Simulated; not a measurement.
Given this structure:

```yaml
crystal:
  lattice:
    - [6.14495, 0.00000, 0.00000]
    - [0.00000, 6.14495, 0.00000]
    - [0.00000, 0.00000, 6.14495]
  atoms:
    - { symbol: Sr, position: [0.00000, 0.00000, 0.00000] }
    - { symbol: Sr, position: [0.00000, 0.50000, 0.50000] }
    - { symbol: Sr, position: [0.50000, 0.00000, 0.50000] }
    - { symbol: Sr, position: [0.50000, 0.50000, 0.00000] }
```

Work out the structure from the coordinates.

Answer. The element is strontium. Symmetry: Fm-3m (No. 225), face-centred cubic lattice. It belongs to the family called face-centred cubic (Cu type). The cell holds four atoms. The Sr atoms are each bonded to twelve Sr in a cuboctahedral arrangement at 4.35 Å. The bonds build a three-dimensional framework.

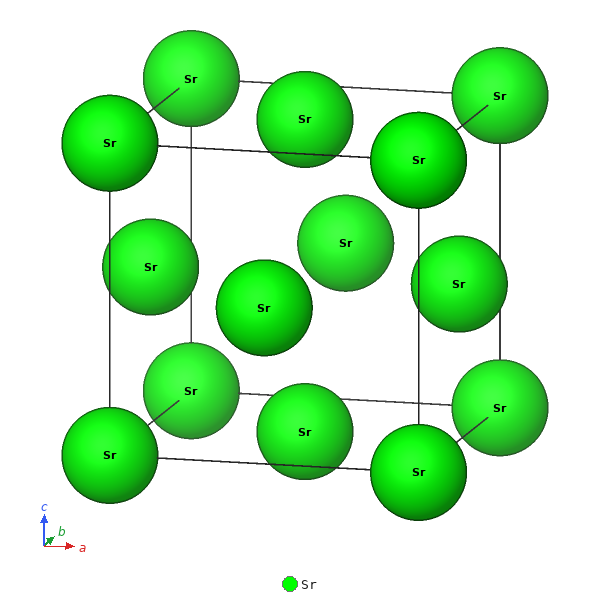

Crystal structure, spheres-only style, seen slightly off an axis. The edges of the conventional unit cell are marked. Colours: strontium green.

Starting structure: a structure as deposited in the Crystallography Open Database. The cell was then strained or its atoms displaced on purpose. It went into a calculation with the program.

Timing: the run behind this took 1.8 s of wall time on one thread of Intel Xeon Platinum 8581C (Emerald Rapids), with a peak memory of 0.26 GiB. The command was `dft run input.yaml --threads 1 --pin off --max-ram 2048MiB --backend cpu --events-out ev --progress --plain --runs-dir out`. The host was shared, so the time is rough. The program was a development build.
